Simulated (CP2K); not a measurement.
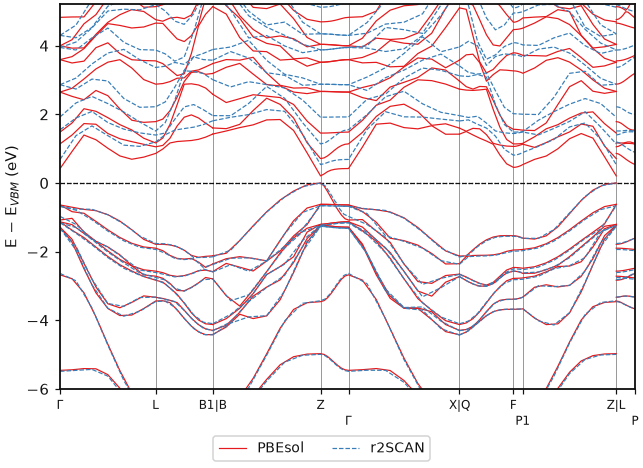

Band structures of GaGeTe, space group R-3m, 6 atoms in the primitive cell (a = 4.072 Å, c = 36.015 Å (hexagonal axes)), by two methods on the same cell. Each is counted from its own valence-band top.

> What changes from one method to the other?

PBEsol gives a gap of 0.21 eV along the path and r2SCAN gives a gap of 0.54 eV along the path.

Settings. PBEsol: POTENTIAL_UZH Te GTH-PBE-q6, Ge GTH-PBE-q4, Ga GTH-PBE-q13; TZVP-MOLOPT-PBE-GTH basis, no spin polarisation, no spin-orbit coupling, 8×8×8 k mesh, Fermi-Dirac smearing of 0.01 eV (CP2K 2026.2). r2SCAN: POTENTIAL_UZH Te GTH-SCAN-q6, Ge GTH-SCAN-q4, Ga GTH-SCAN-q13; TZVP-MOLOPT-SCAN-GTH basis, no spin polarisation, no spin-orbit coupling, 8×8×8 k mesh, Fermi-Dirac smearing of 0.05 eV (CP2K).

In reduced coordinates of the cell that was run, L is (0.5, 0, 0), B1 is (0.5, 0.173, −0.173), B is (0.827, 0.5, 0.173), Z is (0.5, 0.5, 0.5), X is (0.337, 0, −0.337), Q is (0.663, 0.337, 0), F is (0.5, 0.5, 0), P1 is (0.663, 0.663, 0.173) and P is (0.827, 0.337, 0.337). Bands are joined in order of energy. The basis of atomic orbitals isn't converged, which shifts gaps and empty levels. LDA, GGA and most meta-GGA functionals understate gaps. The cell is a database's computed one. Spin-orbit coupling is left out, which matters for Te and Ge. PBEsol: the potentials were made for another functional.

Wall times with 6 atoms in the input: PBEsol band structure, 92 s on 3 MPI ranks of Arm Neoverse V2; r2SCAN band structure, 6.1 min on 4 MPI ranks of Intel Xeon Platinum 8488C (Sapphire Rapids). Launch command of the longer: `OMP_NUM_THREADS=1 mpirun -n 4 cp2k.psmp -i gagete_bands.inp -o gagete_bands.out`. Each time covers all that its run computed. The hosts were shared with other jobs.
